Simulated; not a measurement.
**Nudged elastic band of MgAl8As8 (charge +2) (part 2 of 3)**

The same run, continued: MgAl8As8 (defect cell, 17 atoms in the cell, total charge +2); DFT PBEsol, scalar-relativistic, plane waves, PAW, no spin polarisation; cutoff 420 eV, 2×2×2 k-mesh, Gaussian smearing of 0.02 eV. The structure derives from a Materials Project entry. It belongs to a series of runs on one base structure; here: climbing-image band for the jump of Mg by 4.01 A.

Geometry of the input (Å; fractional positions):
```
0.0000  5.6758  -5.6758
5.6758  5.6758  0.0000
5.6758  0.0000  -5.6758
Al 0.4919  0.0111  0.4919
Al 0.5019  0.5011  0.5018
Al 0.0114  0.0112  0.4918
Al 0.0114  0.4918  0.4917
Al 0.4918  0.0112  0.0113
Al 0.4917  0.4918  0.0113
Al 0.0014  0.0018  0.0014
Al 0.0114  0.4917  0.0114
As 0.1250  0.1249  0.1249
As 0.1249  0.6314  0.1249
As 0.6311  0.1250  0.1251
As 0.6247  0.6248  0.1319
As 0.1250  0.1250  0.6311
As 0.1320  0.6247  0.6247
As 0.6249  0.1313  0.6249
As 0.6249  0.6249  0.6249
Mg 0.7521  0.7509  0.7519
```

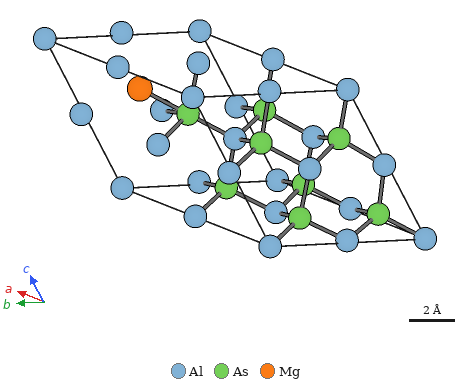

Fig. 1: The starting structure (ball-and-stick view of the cell of the calculation, seen at an oblique angle). An atom can appear more than once, as a periodic image.

## Output, continued
```
NEB iter  10: max|band force component| = 5.310e-1 eV/Å  barrier→ = 0.8220 eV  barrier← = 0.8220 eV  Δτ_max = 0.1248 Å  (34 SCF iters)
NEB image 1
SCF 53 converged in 6 iterations: F = -44632.337045 eV  dr2 = 3.42e-8
NEB image 2
SCF 54 converged in 7 iterations: F = -44632.024230 eV  dr2 = 7.71e-9
NEB image 3
SCF 55 converged in 7 iterations: F = -44632.362284 eV  dr2 = 3.08e-8
NEB image 4
SCF 56 converged in 7 iterations: F = -44632.028492 eV  dr2 = 7.48e-9
NEB image 5
SCF 57 converged in 6 iterations: F = -44632.328244 eV  dr2 = 3.30e-8
NEB iter  11: max|band force component| = 2.603e-1 eV/Å  barrier→ = 0.8400 eV  barrier← = 0.8400 eV  CI = image 2  Δτ_max = 0.1984 Å  (33 SCF iters)
NEB image 1
SCF 58 converged in 7 iterations: F = -44632.457374 eV  dr2 = 1.78e-8
NEB image 2
SCF 59 converged in 7 iterations: F = -44631.934596 eV  dr2 = 7.39e-8
NEB image 3
SCF 60 converged in 7 iterations: F = -44632.357422 eV  dr2 = 2.70e-8
NEB image 4
SCF 61 converged in 7 iterations: F = -44632.069480 eV  dr2 = 2.76e-8
NEB image 5
SCF 62 converged in 6 iterations: F = -44632.273458 eV  dr2 = 9.33e-8
NEB iter  12: max|band force component| = 2.089e-1 eV/Å  barrier→ = 0.9296 eV  barrier← = 0.9296 eV  CI = image 2  Δτ_max = 0.1983 Å  (34 SCF iters)
NEB image 1
SCF 63 converged in 7 iterations: F = -44632.562912 eV  dr2 = 1.30e-8
NEB image 2
SCF 64 converged in 7 iterations: F = -44631.911552 eV  dr2 = 8.09e-8
NEB image 3
SCF 65 converged in 7 iterations: F = -44632.332543 eV  dr2 = 3.72e-8
NEB image 4
SCF 66 converged in 7 iterations: F = -44632.124930 eV  dr2 = 2.44e-8
NEB image 5
SCF 67 converged in 6 iterations: F = -44632.203180 eV  dr2 = 9.72e-8
NEB iter  13: max|band force component| = 1.104e-1 eV/Å  barrier→ = 0.9527 eV  barrier← = 0.9527 eV  CI = image 2  Δτ_max = 0.0317 Å  (34 SCF iters)
NEB image 1
preconditioner: auto → Resta (q_TF=auto, 2.357 Å⁻¹)  ε∞=4.5  [insulator: Δε(μ)=1.078 eV  Ē_g=8.355 eV  σ=0.020 eV  W_gap=1.00  n_scr=64 (ndim 8)  ℏωp=15.5 eV  f_vac=0.008  D(μ)=0.00/eV (n_scr^D=0)  ε∞_Penn≈4.5]
SCF 68 converged in 6 iterations: F = -44632.543599 eV  dr2 = 1.86e-8
NEB image 2
preconditioner: auto → Resta (q_TF=auto, 2.357 Å⁻¹)  ε∞=4.5  [insulator: Δε(μ)=0.596 eV  Ē_g=8.309 eV  σ=0.020 eV  W_gap=1.00  n_scr=64 (ndim 8)  ℏωp=15.5 eV  f_vac=0.008  D(μ)=0.00/eV (n_scr^D=0)  ε∞_Penn≈4.5]
SCF 69 converged in 6 iterations: F = -44631.914984 eV  dr2 = 9.58e-8
NEB image 3
preconditioner: auto → Resta (q_TF=auto, 2.357 Å⁻¹)  ε∞=4.4  [insulator: Δε(μ)=0.517 eV  Ē_g=8.373 eV  σ=0.020 eV  W_gap=1.00  n_scr=64 (ndim 8)  ℏωp=15.5 eV  f_vac=0.010  D(μ)=0.00/eV (n_scr^D=0)  ε∞_Penn≈4.4]
SCF 70 converged in 6 iterations: F = -44632.342960 eV  dr2 = 4.47e-8
NEB image 4
preconditioner: auto → Resta (q_TF=auto, 2.357 Å⁻¹)  ε∞=4.5  [insulator: Δε(μ)=0.513 eV  Ē_g=8.322 eV  σ=0.020 eV  W_gap=1.00  n_scr=64 (ndim 8)  ℏωp=15.5 eV  f_vac=0.009  D(μ)=0.00/eV (n_scr^D=0)  ε∞_Penn≈4.5]
SCF 71 converged in 6 iterations: F = -44632.107417 eV  dr2 = 6.12e-8
NEB image 5
iter 1 solved again at ethr=2.83e-6 eV; its pass at ethr=3.10e-3 eV (dr2=4.31e-3 eV) is discarded
SCF iter   1: F=—  HF=-44632.229703 eV  |F-HF|=—  |Δ(HF+E_count)|=         —  Δρ=1.38e-3  dr2=4.52e-3  ethr=2.83e-6  ⟨swp⟩=3.6  Hψ=2701  notcnv=0
preconditioner: auto → Resta (q_TF=auto, 2.357 Å⁻¹)  ε∞=4.5  [insulator: Δε(μ)=0.964 eV  Ē_g=8.332 eV  σ=0.020 eV  W_gap=1.00  n_scr=64 (ndim 8)  ℏωp=15.5 eV  f_vac=0.008  D(μ)=0.00/eV (n_scr^D=0)  ε∞_Penn≈4.5]
SCF iter   2: F=—  HF=-44632.228652 eV  |F-HF|=—  |Δ(HF+E_count)|=   1.05e-3  Δρ=7.08e-4  dr2=1.15e-3  ethr=2.83e-6  ⟨swp⟩=2.0  Hψ=1055  notcnv=0
SCF iter   3: F=—  HF=-44632.228393 eV  |F-HF|=—  |Δ(HF+E_count)|=   2.60e-4  Δρ=6.42e-5  dr2=1.17e-5  ethr=7.56e-7  ⟨swp⟩=2.0  Hψ=1365  notcnv=0
SCF iter   4: F=—  HF=-44632.228377 eV  |F-HF|=—  |Δ(HF+E_count)|=   1.60e-5  Δρ=1.25e-5  dr2=7.29e-7  ethr=7.69e-9  ⟨swp⟩=2.0  Hψ=1352  notcnv=0
SCF iter   5: F=—  HF=-44632.228376 eV  |F-HF|=—  |Δ(HF+E_count)|=   4.12e-7  Δρ=5.21e-6  dr2=1.15e-7  ethr=6.58e-11  ⟨swp⟩=5.0  Hψ=3035  notcnv=0
SCF iter   6: F=-44632.228376 eV  HF=-44632.228376 eV  |F-HF|=5.63e-9  |Δ(HF+E_count)|=   5.12e-8  Δρ=1.87e-6  dr2=1.53e-8  ethr=6.58e-11  ⟨swp⟩=4.0  Hψ=2568  notcnv=0
SCF 72 converged in 6 iterations: F = -44632.228376 eV  dr2 = 1.53e-8
NEB image 1
NSCF: frozen V_eff on 8 k-points
NEB image 3
NSCF: frozen V_eff on 8 k-points
NEB image 4
NSCF: frozen V_eff on 8 k-points
NEB image 5
NSCF: frozen V_eff on 8 k-points
NEB image 2
NSCF: frozen V_eff on 8 k-points
the band table was solved once a step of the walk had ended and its energy, with any forces and stress, was formed, with the checks that follow a solve (3045 applications of the Hamiltonian). They found nothing against the state; the energy, forces and stress were not computed again (output.eigenvalues in the input reference)
NEB iter  14: max|band force component| = 4.055e-2 eV/Å  barrier→ = 0.9492 eV  barrier← = 0.9492 eV  CI = image 2  Δτ_max = 0.0000 Å  (30 SCF iters)
```

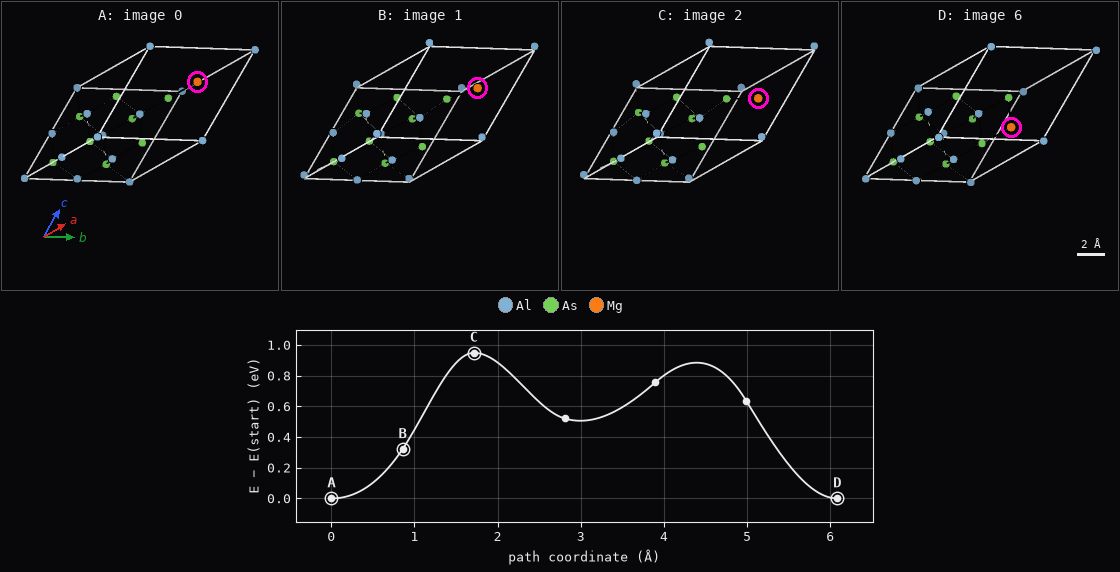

Fig. 2: Images of the last band (counted from 0; ball-and-stick, reduced simulation cell, seen at an oblique angle), with the moving atom and its periodic copies ringed, above the energy along the path; the line is a cubic interpolation that uses the forces. The highest image is number 2, 0.949 eV above the start and 0.949 eV above the end (the climbing image); start and end have the same energy. A further maximum stands at image 4, 0.757 eV from the start, so the path isn't one elementary step. The path is 6.08 Å long, and Mg17 moves most (4.01 Å). The band converged in 14 iterations.

```
SCF converged after 6 iterations
Free energy (F): -44631.914984 eV
Harris-Foulkes:  -44631.914984 eV  (|F-HF|=2.47e-9)
Internal energy: -44631.914984 eV  (E = F + TS)
E sigma→0 (E₀):  -44631.914984 eV
Fermi energy:    6.996564 eV
--- Per-component energies (eV) ---
  E_band       = -2432.706661
  E_kinetic    = 1076.656159
  E_local      = -18574.735749  (includes V_loc(G=0)·N_el)
  E_nonlocal   = -5166.276354
  E_hartree    = 9666.365350
  E_xc         = -958.135773
  E_vxc        = -885.414285  (∫ρ·V_xc dr)
  E_paw        = -18267.860396  (= ΣΔE_a)
  E_vpaw       = 1784.330770  (= ΣTr[D̂ρ^β])
  E_aug_tail   = 0.000039  (compensation charges beyond the density's cutoff)
  E_ewald      = -12415.871665
  E_core_change = 7.943404  (= ΣΔE_core)
  E_smearing   = -0.000000  (= −TS)
  E_closure    = 0.000000  (closes the sum)
  E_deformation_potential = 27.008531  (in the stress; not in F)
  Σ components = -44631.914984   (vs F -44631.914984, Δ=0.00e0)
--- Forces (eV/Å), atoms counted from 1 ---
  atom   1  Al     0.01200901    -0.02930829    -0.02097463
  atom   2  Al    -0.00333390    -0.00290465     0.00340802
  atom   3  Al     0.02881749    -0.01442299    -0.02874192
  atom   4  Al     0.02102075    -0.02917912    -0.01207611
  atom   5  Al    -0.00064065    -0.00751525     0.00704972
  atom   6  Al    -0.00149017     0.00300435     0.00158189
  atom   7  Al     0.00651950    -0.00764622    -0.00666458
  atom   8  Al    -0.00713689    -0.00750096     0.00056364
  atom   9  As    -0.01208838     0.01810563     0.01211501
  atom  10  As    -0.00295498     0.01188346     0.01036184
  atom  11  As    -0.01035378     0.01185511     0.00276779
  atom  12  As     0.00360721    -0.00844836    -0.00345544
  atom  13  As    -0.01937629     0.01731709     0.01942853
  atom  14  As    -0.00690529     0.00895953     0.00666449
  atom  15  As    -0.00685785     0.00897993     0.00679361
  atom  16  As    -0.00599971     0.04043986     0.00594901
  atom  17  Mg     0.00513959    -0.01356187    -0.00474653
  max |Σ_I F_I| component: 5.73e-5 eV/Å
--- Band table (eV; the first three rows and the last of 8) ---
  k-point 0: bands = ["-68.6040", "-35.5908", "-35.5398", "-35.5389", "-27.8299", "-27.8295", "-27.8250", "-27.8134", "-27.8131", "-27.7718", "-27.7708", "-27.7667", "-27.7645", "-27.7637", "-27.7594", "-27.7452", "-27.7448", "-27.7405", "-27.7378", "-27.7374", "-27.7368", "-27.7366", "-27.7333", "-27.7324", "-27.5257", "-27.5249", "-27.5218", "-27.5174", "-27.5171", "-27.5134", "-27.5119", "-27.5114", "-27.5078", "-27.5006", "-27.5003", "-27.4966", "-27.4964", "-27.4959", "-27.4922", "-27.4637", "-27.4493", "-27.4493", "-27.4390", "-27.4387", "-5.2108", "-3.9791", "-3.7156", "-3.7050", "-3.6991", "-3.2504", "-3.1405", "-3.1382", "0.6988", "1.0034", "1.1013", "1.1060", "1.1426", "1.3996", "1.4013", "4.2933", "4.2943", "4.2956", "4.6068", "4.6099", "4.7815", "5.6283", "5.7270", "5.7282", "5.8019", "5.8080", "5.9383", "5.9390", "6.1696", "6.5918", "6.6864", "6.6903", "7.3029", "7.9392", "7.9399", "8.2639", "8.4141", "8.5583", "8.5613", "8.6119", "8.8044", "9.0195", "9.0206", "10.5868", "10.5912", "10.9242", "10.9311", "10.9554", "11.1642"]
  k-point 1: bands = ["-68.6040", "-35.5908", "-35.5398", "-35.5389", "-27.8299", "-27.8295", "-27.8250", "-27.8134", "-27.8131", "-27.7718", "-27.7708", "-27.7667", "-27.7645", "-27.7637", "-27.7594", "-27.7452", "-27.7448", "-27.7405", "-27.7378", "-27.7374", "-27.7368", "-27.7366", "-27.7333", "-27.7324", "-27.5257", "-27.5249", "-27.5218", "-27.5174", "-27.5171", "-27.5134", "-27.5120", "-27.5114", "-27.5078", "-27.5006", "-27.5003", "-27.4966", "-27.4964", "-27.4959", "-27.4922", "-27.4638", "-27.4493", "-27.4493", "-27.4390", "-27.4387", "-4.7616", "-4.4710", "-3.8753", "-3.5439", "-3.5355", "-3.4117", "-3.3896", "-3.3891", "1.1504", "1.5411", "1.5478", "1.6219", "1.8866", "1.8902", "3.0800", "3.2907", "3.4971", "3.8527", "3.9097", "3.9167", "3.9965", "3.9999", "4.7424", "4.7461", "5.1178", "5.1231", "5.2637", "5.4434", "6.1018", "6.1091", "6.3118", "6.3140", "8.3771", "8.6567", "8.6624", "8.9001", "9.1542", "9.3383", "9.5043", "9.5140", "10.8313", "10.9315", "10.9382", "11.6078", "11.6081", "11.6801", "11.7045", "11.7089", "11.9670"]
  k-point 2: bands = ["-68.6040", "-35.5908", "-35.5398", "-35.5389", "-27.8299", "-27.8295", "-27.8250", "-27.8134", "-27.8131", "-27.7714", "-27.7712", "-27.7667", "-27.7642", "-27.7639", "-27.7595", "-27.7452", "-27.7448", "-27.7405", "-27.7376", "-27.7376", "-27.7368", "-27.7367", "-27.7333", "-27.7324", "-27.5253", "-27.5252", "-27.5218", "-27.5173", "-27.5172", "-27.5134", "-27.5118", "-27.5116", "-27.5079", "-27.5005", "-27.5004", "-27.4965", "-27.4962", "-27.4961", "-27.4922", "-27.4638", "-27.4493", "-27.4493", "-27.4390", "-27.4387", "-4.7002", "-4.5748", "-3.7975", "-3.5475", "-3.5445", "-3.4163", "-3.4110", "-3.3806", "1.2990", "1.3997", "1.5802", "1.6349", "1.7288", "1.8306", "3.1061", "3.2885", "3.5736", "3.8038", "3.8143", "3.9824", "4.1153", "4.1496", "4.8808", "4.9757", "5.0231", "5.0694", "5.1889", "5.2457", "6.0683", "6.1786", "6.2798", "6.2843", "8.3672", "8.5463", "8.8764", "9.0058", "9.0679", "9.1021", "9.3200", "9.3863", "10.8992", "11.0493", "11.2459", "11.3754", "11.4580", "11.6069", "11.6264", "11.7049", "11.9673"]
  k-point 7: bands = ["-68.6040", "-35.5908", "-35.5398", "-35.5389", "-27.8299", "-27.8295", "-27.8250", "-27.8134", "-27.8131", "-27.7718", "-27.7708", "-27.7668", "-27.7645", "-27.7636", "-27.7595", "-27.7452", "-27.7448", "-27.7405", "-27.7378", "-27.7374", "-27.7368", "-27.7366", "-27.7333", "-27.7324", "-27.5256", "-27.5249", "-27.5218", "-27.5174", "-27.5171", "-27.5134", "-27.5120", "-27.5114", "-27.5079", "-27.5006", "-27.5003", "-27.4966", "-27.4964", "-27.4959", "-27.4922", "-27.4638", "-27.4493", "-27.4493", "-27.4390", "-27.4387", "-4.6986", "-4.5766", "-3.7950", "-3.5519", "-3.5494", "-3.4131", "-3.4080", "-3.3798", "1.2900", "1.3906", "1.5851", "1.6445", "1.7367", "1.8345", "3.1070", "3.2852", "3.5715", "3.7965", "3.8019", "3.9818", "4.1193", "4.1501", "4.8847", "4.9824", "5.0243", "5.0626", "5.1910", "5.2465", "6.0679", "6.1769", "6.2866", "6.2890", "8.3687", "8.5441", "8.8786", "9.0022", "9.0629", "9.1004", "9.3252", "9.3894", "10.8974", "11.0423", "11.2342", "11.3687", "11.4451", "11.6199", "11.6304", "11.7215", "11.9768"]
this run last wrote the band of iteration 14 to [file]
--- NEB band (7 images, 14 band iterations, 530 SCF iterations) ---
  forward barrier  = 0.949233 eV
  backward barrier = 0.949233 eV
  lagrangian_above_aufbau_ev (what the smearing adds, to first order; not taken off the barriers): saddle image -0.000000 eV, end points -0.000000 and -0.000000 eV
  climbing image's point = of an order that was not read
  energies are F+E_penalty+E_count in eV, relative to image 0
  image     s (Å)  Δ vs image 0  max|band force component| (eV/Å)
      0    0.0000      0.000000                                 —
      1    0.8561      0.320618                          1.874e-2
  *   2    1.7122      0.949233                          4.055e-2
      3    2.8047      0.521257                          3.205e-2
      4    3.8971      0.756800                          1.598e-2
      5    4.9895      0.635841                          6.164e-3
      6    6.0817      0.000000                                 —
  climbing-image geometry (image 2):
  cell:  # Å, volume = 365.6888 Å³
    - [0.0, 5.675801601, -5.675801601]
    - [5.675801601, 5.675801601, 0.0]
    - [5.675801601, 0.0, -5.675801601]
  atoms:
    - { symbol: Al, position: [0.4575881172657331, 0.01595305849733858, 0.5066464226441825] }
    - { symbol: Al, position: [0.5142625877595105, 0.5140959091192363, 0.4540641987110068] }
    - { symbol: Al, position: [0.01625580687619499, 0.016070623147439567, 0.5047506992664181] }
    - { symbol: Al, position: [0.016098594393085724, 0.45740078498428544, 0.5066707720235282] }
    - { symbol: Al, position: [0.4972693313350792, 0.005844819882099839, -0.002431596482939752] }
    - { symbol: Al, position: [0.49639116323504573, 0.4962713720577646, -0.000971784214111926] }
    - { symbol: Al, position: [-0.01793021754372041, -0.018042679554868744, 0.05096185414511689] }
    - { symbol: Al, position: [0.005992821745129783, 0.4971306257379302, -0.0024183734788513107] }
    - { symbol: As, position: [0.12432636016796006, 0.12418478955351384, 0.13762770570374944] }
    - { symbol: As, position: [0.12352886804229066, 0.6104297284693345, 0.13948387703739604] }
    - { symbol: As, position: [0.6105499573364616, 0.12341325568548123, 0.13945451065213774] }
    - { symbol: As, position: [0.6372159007876654, 0.637065935334066, 0.08613429773898962] }
    - { symbol: As, position: [0.10340373997857066, 0.10321179117934265, 0.6843647095228428] }
    - { symbol: As, position: [0.14242456323757446, 0.6165918621847986, 0.620255759898114] }
    - { symbol: As, position: [0.6167767329901679, 0.14225568366543162, 0.6202416843108787] }
    - { symbol: As, position: [0.6159536218034328, 0.6158021660333645, 0.6219766532329752] }
    - { symbol: Mg, position: [0.8172904401898169, 0.8171040335234414, 0.5435461133219013] }
```

Cost: a run of the PBEsol path search behind this (17 atoms in its input) took 5.8 min of wall time on 4 threads of Arm Neoverse V2, with a peak memory of 2.1 GiB. Command: `dft run input.yaml --threads 4 --pin off --max-ram 8192MiB --backend cpu --events-out ev --progress --plain --runs-dir out`. The host was shared with other jobs. The program was a development build.
